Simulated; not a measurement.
**NbN: geometry relaxation (part 1 of 2)**

NbN (2 atoms in the cell), computed with DFT LDA, scalar-relativistic, plane waves, PAW, no spin polarisation.

The structure derives from an entry of the Crystallography Open Database. It belongs to a series of runs on one base structure; here: relaxed at -3 GPa. Figures and captions count atoms from 1; the log counts them from 0 in places.

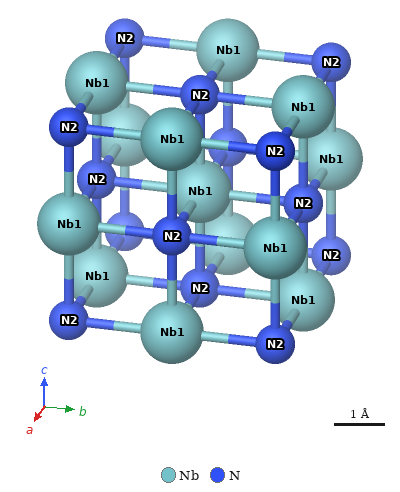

Figure 1. The input geometry (ball-and-stick view of the cell 4 times as large as that of the calculation, set on its symmetry axes, seen at an oblique angle; atoms are numbered from 1 in the order of the input).

**Input file**
```yaml
crystal:
  lattice:
    - [0.0, 2.1785468751, 2.1785468751]
    - [2.1785468751, 0.0, 2.1785468751]
    - [2.1785468751, 2.1785468751, 0.0]
  atoms:
    - { symbol: Nb, position: [0.5, 0.5, 0.5] }
    - { symbol: "N", position: [0.0, 0.0, 0.0] }
basis:
  ecutwfc: 420
kpoints:
  mp_grid: { grid: [16, 16, 16] }
hamiltonian:
  xc: lda
scf:
  occupations: { method: fermi_dirac, width: 0.15 }
output:
  forces: true
  stress: true
  eigenvalues: true
relax:
  adjacent_minimum: "off"
  f_tol: 0.001
  max_steps: 60
  cell: { stress_tol: 0.02, p_target: -3.0 }
```

Run on 1 thread of Arm Neoverse V2, 24 GiB of memory available, shared host.

Command:
```bash
dft run input.yaml --threads 1 --pin off --max-ram 3072MiB --backend cpu --events-out ev --progress --plain --runs-dir out
```

**What the program printed**
```
Engine: dft, aarch64-unknown-linux-gnu
Pseudopotentials: kind: paw
Pseudopotential: Nb, paw, valence charge 13, recommended cutoff 420 eV (normal), Nb.paw
Pseudopotential: N, paw, valence charge 5, recommended cutoff 420 eV (normal), N.paw
Functional definition: SPW92
  exchange = slater_x
  correlation = pw_c
Crystal: 2 atoms, lattice volume = 20.679 Å³
Basis set: ecut = 420 eV, 411 PW (Γ)
Bands: 13, of which v1, the nominal top of the filled ones, is band 9 counted from 1 (8 counted from 0)
Symmetry: 48 space group operations
Space group: Fm-3m (ITA 225), of the structure as read, at distance tolerance 2.7e-5 Å
k-points: 145 of 4096
Non-local potential: Nb, projectors of the file, l = 0: 3, l = 1: 2, l = 2: 2, l = 3: 1
Non-local potential: N, projectors of the file, l = 0: 2, l = 1: 2, l = 2: 1
PAW form: soft (Blöchl's): semilocal exchange-correlation on the pseudo side does not see the compensation charge
PAW frozen core: Nb, regenerated for the run's functional, and the local potential with it (the file was generated under x = pbe(κ = 0.804, μ = 0.2195149727645171), c = pbe(β = 0.06672455060314922))
PAW frozen core: N, regenerated for the run's functional, and the local potential with it (the file was generated under x = pbe(κ = 0.804, μ = 0.2195149727645171), c = pbe(β = 0.06672455060314922))
PAW one-centre angular grid: Nb, 590 points (default); XC on 64 Gauss nodes
PAW one-centre angular grid: N, 110 points (default); XC on 64 Gauss nodes
Initial density: superposition of atomic densities (neutral atoms: chi_scale 0, normalization atom), corrected by the library's trained network
Initial wavefunctions: pseudopotential atomic-orbital guess
Functional: x = slater, c = lda
SCF iter   1: F=—  HF=-4818.950875 eV  |F-HF|=—  |Δ(HF+E_count)|=         —  Δρ=9.12e-3  dr2=1.32e-2  ethr=1.77e-3  ⟨swp⟩=5.1  Hψ=21844  notcnv=0  defer=7
automatic band count: the SCF goes on with 17 bands, as 13 were too few: the levels above may hold too much charge
preconditioner: auto → none  [metal: Δε(μ)=0.010 eV  Ē_g=15.221 eV  σ=0.150 eV  W_gap=0.02  n_scr=8 (ndim 8)  ℏωp=25.8 eV  f_vac=0.000  D(μ)=0.94/eV (n_scr^D=8)  sad-step TF]
SCF iter   2: F=—  HF=-4818.949376 eV  |F-HF|=—  |Δ(HF+E_count)|=   1.50e-3  Δρ=6.09e-3  dr2=7.05e-3  ethr=7.34e-5  ⟨swp⟩=1.0  Hψ=3625  notcnv=0  defer=7
SCF iter   3: F=—  HF=-4818.947840 eV  |F-HF|=—  |Δ(HF+E_count)|=   1.54e-3  Δρ=9.56e-4  dr2=6.70e-5  ethr=3.92e-5  ⟨swp⟩=1.2  Hψ=2400  notcnv=0  defer=7
SCF iter   4: F=—  HF=-4818.947815 eV  |F-HF|=—  |Δ(HF+E_count)|=   2.47e-5  Δρ=2.39e-4  dr2=1.20e-5  ethr=3.72e-7  ⟨swp⟩=2.0  Hψ=3658  notcnv=0  defer=7
SCF iter   5: F=—  HF=-4818.947810 eV  |F-HF|=—  |Δ(HF+E_count)|=   4.48e-6  Δρ=4.09e-5  dr2=2.25e-7  ethr=6.64e-8  ⟨swp⟩=2.2  Hψ=3439  notcnv=0  defer=7
SCF iter   6: F=-4818.947810 eV  HF=-4818.947810 eV  |F-HF|=2.34e-10  |Δ(HF+E_count)|=   5.29e-8  Δρ=2.90e-6  dr2=2.63e-10  ethr=5.56e-10  ⟨swp⟩=6.7  Hψ=10660  notcnv=0
SCF 1 converged in 6 iterations: F = -4818.947810 eV  dr2 = 2.63e-10
  greatest PAW one-centre occupation: 0.997 electrons in one spin orbital (limit 2), on the Nb atom at site 0 (counted from 0), in its partial waves of l = 0
relax step   1: F+E_penalty+E_count = -4818.94781044 eV  Δ(F+E_penalty+E_count) = +0.000e0 eV  max|allowed force component| = 1.594e-29 eV/Å  Δτ_max = 0.0000 Å  P = +0.004 GPa  Ω = 20.679 Å³  (6 SCF iters, dr2 threshold 1.00e-7 eV, accepted)
Crystal: 2 atoms, lattice volume = 20.911 Å³
Bands: 17, of which v1, the nominal top of the filled ones, is band 9 counted from 1 (8 counted from 0)
Initial density: handed on by an earlier stage of this run
Initial wavefunctions: those handed on with the density
iter 1 solved again at ethr=8.98e-6 eV; its pass at ethr=3.10e-3 eV (dr2=1.62e-3 eV) is discarded
SCF iter   1: F=—  HF=-4818.944560 eV  |F-HF|=—  |Δ(HF+E_count)|=         —  Δρ=2.68e-3  dr2=1.56e-3  ethr=8.98e-6  ⟨swp⟩=1.2  Hψ=12653  notcnv=0
preconditioner: auto → none  [metal: Δε(μ)=0.013 eV  Ē_g=15.114 eV  σ=0.150 eV  W_gap=0.02  n_scr=8 (ndim 8)  ℏωp=25.7 eV  f_vac=0.000  D(μ)=0.96/eV (n_scr^D=14)]
SCF iter   2: F=—  HF=-4818.944261 eV  |F-HF|=—  |Δ(HF+E_count)|=   2.99e-4  Δρ=1.10e-3  dr2=3.04e-4  ethr=8.69e-6  ⟨swp⟩=1.0  Hψ=2465  notcnv=0
SCF iter   3: F=—  HF=-4818.944193 eV  |F-HF|=—  |Δ(HF+E_count)|=   6.79e-5  Δρ=1.31e-4  dr2=2.57e-6  ethr=1.69e-6  ⟨swp⟩=1.1  Hψ=2513  notcnv=0
SCF iter   4: F=—  HF=-4818.944192 eV  |F-HF|=—  |Δ(HF+E_count)|=   1.31e-6  Δρ=2.02e-5  dr2=5.22e-8  ethr=1.43e-8  ⟨swp⟩=2.2  Hψ=3042  notcnv=0
iter 5 did not close the SCF: its close was put off for the readings that it lacked (scf_convergence_deferred on its scf_iter line)
SCF iter   5: F=-4818.944192 eV  HF=-4818.944192 eV  |F-HF|=1.32e-10  |Δ(HF+E_count)|=   5.90e-9  Δρ=1.84e-6  dr2=1.30e-10  ethr=2.90e-10  ⟨swp⟩=2.5  Hψ=3746  notcnv=0
SCF iter   6: F=-4818.944192 eV  HF=-4818.944192 eV  |F-HF|=1.82e-12  |Δ(HF+E_count)|=  1.66e-10  Δρ=1.64e-7  dr2=2.78e-12  ethr=1.00e-12  ⟨swp⟩=1.0  Hψ=6016  notcnv=0
SCF 2 converged in 6 iterations: F = -4818.944192 eV  dr2 = 2.78e-12
relax step   2: F+E_penalty+E_count = -4818.94419171 eV  Δ(F+E_penalty+E_count) = +3.619e-3 eV  max|allowed force component| = 2.393e-29 eV/Å  Δτ_max = 0.0000 Å  P = -3.855 GPa  Ω = 20.911 Å³  energy of the carried Pulay correction = -8.009e-4 eV  (6 SCF iters, dr2 threshold 2.00e-7 eV, accepted)
Crystal: 2 atoms, lattice volume = 20.859 Å³
iter 1 solved again at ethr=4.33e-7 eV; its pass at ethr=3.10e-3 eV (dr2=7.80e-5 eV) is discarded
SCF iter   1: F=—  HF=-4818.945500 eV  |F-HF|=—  |Δ(HF+E_count)|=         —  Δρ=5.91e-4  dr2=7.56e-5  ethr=4.33e-7  ⟨swp⟩=1.0  Hψ=11820  notcnv=0
preconditioner: auto → none  [metal: Δε(μ)=0.017 eV  Ē_g=15.157 eV  σ=0.150 eV  W_gap=0.03  n_scr=8 (ndim 8)  ℏωp=25.7 eV  f_vac=0.000  D(μ)=0.95/eV (n_scr^D=8)]
SCF iter   2: F=—  HF=-4818.945486 eV  |F-HF|=—  |Δ(HF+E_count)|=   1.45e-5  Δρ=2.42e-4  dr2=1.46e-5  ethr=4.20e-7  ⟨swp⟩=1.0  Hψ=2465  notcnv=0
iter 3 did not close the SCF: its close was put off for the readings that it lacked (scf_convergence_deferred on its scf_iter line)
SCF iter   3: F=-4818.945483 eV  HF=-4818.945483 eV  |F-HF|=7.11e-8  |Δ(HF+E_count)|=   3.25e-6  Δρ=2.89e-5  dr2=1.22e-7  ethr=8.11e-8  ⟨swp⟩=1.1  Hψ=2511  notcnv=0
iter 4 did not close the SCF: its close was put off for the readings that it lacked (scf_convergence_deferred on its scf_iter line)
SCF iter   4: F=-4818.945483 eV  HF=-4818.945483 eV  |F-HF|=1.17e-9  |Δ(HF+E_count)|=   1.43e-8  Δρ=4.43e-6  dr2=2.50e-9  ethr=6.80e-10  ⟨swp⟩=2.2  Hψ=3040  notcnv=0
iter 5 did not close the SCF: its close was put off for the readings that it lacked (scf_convergence_deferred on its scf_iter line)
SCF iter   5: F=-4818.945483 eV  HF=-4818.945483 eV  |F-HF|=6.37e-12  |Δ(HF+E_count)|=  2.83e-10  Δρ=4.11e-7  dr2=6.48e-12  ethr=1.39e-11  ⟨swp⟩=2.5  Hψ=3763  notcnv=0
SCF iter   6: F=-4818.945483 eV  HF=-4818.945483 eV  |F-HF|=2.73e-12  |Δ(HF+E_count)|=  9.09e-12  Δρ=3.44e-8  dr2=1.23e-13  ethr=1.00e-12  ⟨swp⟩=1.0  Hψ=5510  notcnv=0
SCF 3 converged in 6 iterations: F = -4818.945483 eV  dr2 = 1.23e-13
relax step   3: F+E_penalty+E_count = -4818.94548261 eV  Δ(F+E_penalty+E_count) = -1.291e-3 eV  max|allowed force component| = 8.349e-30 eV/Å  Δτ_max = 0.0000 Å  P = -3.012 GPa  Ω = 20.859 Å³  energy of the carried Pulay correction = -6.227e-4 eV  (6 SCF iters, dr2 threshold 2.00e-7 eV, accepted)
Initial wavefunctions: pseudopotential atomic-orbital guess (no wavefunctions were taken with the density)
iter 1 solved again at ethr=7.83e-8 eV; its pass at ethr=3.10e-3 eV (dr2=1.41e-5 eV) is discarded
SCF iter   1: F=—  HF=-4818.946186 eV  |F-HF|=—  |Δ(HF+E_count)|=         —  Δρ=6.24e-5  dr2=1.45e-7  ethr=7.83e-8  ⟨swp⟩=3.0  Hψ=17912  notcnv=0
preconditioner: auto → none  [metal: Δε(μ)=0.016 eV  Ē_g=15.155 eV  σ=0.150 eV  W_gap=0.03  n_scr=8 (ndim 8)  ℏωp=25.7 eV  f_vac=0.000  D(μ)=0.95/eV (n_scr^D=8)]
SCF iter   2: F=—  HF=-4818.946185 eV  |F-HF|=—  |Δ(HF+E_count)|=   6.12e-7  Δρ=2.88e-5  dr2=2.36e-8  ethr=8.04e-10  ⟨swp⟩=2.2  Hψ=3282  notcnv=0
SCF iter   3: F=—  HF=-4818.946185 eV  |F-HF|=—  |Δ(HF+E_count)|=   8.37e-9  Δρ=2.73e-6  dr2=3.38e-10  ethr=1.31e-10  ⟨swp⟩=2.0  Hψ=3068  notcnv=0
SCF iter   4: F=—  HF=-4818.946185 eV  |F-HF|=—  |Δ(HF+E_count)|=  1.44e-10  Δρ=2.27e-7  dr2=5.52e-12  ethr=1.88e-12  ⟨swp⟩=1.5  Hψ=2906  notcnv=0
iter 5 did not close the SCF: its close was put off for the readings that it lacked (scf_convergence_deferred on its scf_iter line)
SCF iter   5: F=-4818.946185 eV  HF=-4818.946185 eV  |F-HF|=0.00e0  |Δ(HF+E_count)|=    0.00e0  Δρ=2.47e-8  dr2=5.98e-14  ethr=1.00e-12  ⟨swp⟩=1.0  Hψ=2465  notcnv=0
iter 6 did not close the SCF: its close was put off for the readings that it lacked (scf_convergence_deferred on its scf_iter line)
SCF iter   6: F=-4818.946185 eV  HF=-4818.946185 eV  |F-HF|=0.00e0  |Δ(HF+E_count)|=  9.09e-13  Δρ=4.42e-9  dr2=2.55e-15  ethr=1.00e-12  ⟨swp⟩=1.0  Hψ=2465  notcnv=0
iter 7 did not close the SCF: its close was put off for the readings that it lacked (scf_convergence_deferred on its scf_iter line)
SCF iter   7: F=-4818.946185 eV  HF=-4818.946185 eV  |F-HF|=1.82e-12  |Δ(HF+E_count)|=  9.09e-13  Δρ=5.73e-10  dr2=1.43e-17  ethr=1.00e-12  ⟨swp⟩=1.0  Hψ=2465  notcnv=0
iter 8 did not close the SCF: its close was put off for the readings that it lacked (scf_convergence_deferred on its scf_iter line)
SCF iter   8: F=-4818.946185 eV  HF=-4818.946185 eV  |F-HF|=1.82e-12  |Δ(HF+E_count)|=    0.00e0  Δρ=1.56e-10  dr2=4.72e-18  ethr=1.00e-12  ⟨swp⟩=1.0  Hψ=2465  notcnv=0
SCF iter   9: F=-4818.946185 eV  HF=-4818.946185 eV  |F-HF|=9.09e-13  |Δ(HF+E_count)|=  9.09e-13  Δρ=4.05e-11  dr2=3.23e-19  ethr=1.00e-12  ⟨swp⟩=1.0  Hψ=5517  notcnv=0
SCF 4 converged in 9 iterations: F = -4818.946185 eV  dr2 = 3.23e-19
relax step   4: F+E_penalty+E_count = -4818.94618500 eV  Δ(F+E_penalty+E_count) = -7.024e-4 eV  max|allowed force component| = 1.108e-29 eV/Å  Δτ_max = 0.0000 Å  P = -2.964 GPa  Ω = 20.859 Å³  stress off target by 3.60e-2 GPa  SCF on the basis re-selected at this cell (its energy is not comparable with the rows above)  (9 SCF iters)
basis re-selected at this cell: Δ(F+E_penalty+E_count) = -7.024e-4 eV, ΔP = +0.048 GPa vs the last step (what re-selecting the basis moved, of the pressure what is left beyond the Pulay correction that the steps carried, after the strain that the cell walked since its last selection, with what the two solves' SCF thresholds leave and, on support functions, any second-order correction that the steps lacked; it is no measure of the basis error at this ecutwfc). This SCF's stress stands 3.60e-2 GPa from its target on what of the cell is left free (relax.cell.stress_tol is 2.00e-2 GPa) and its largest allowed force component is 1.11e-29 eV/Å (relax.f_tol is 1.00e-3 eV/Å): not within both, so this SCF does not close the relaxation
Crystal: 2 atoms, lattice volume = 20.862 Å³
iter 1 solved again at ethr=7.92e-10 eV; its pass at ethr=3.10e-3 eV (dr2=1.43e-7 eV) is discarded
```

Timing: the LDA cell relaxation behind this (2 atoms in its input) took 16 s (wall time) on one thread of Arm Neoverse V2. The machine was shared with other jobs. The program was a development build.
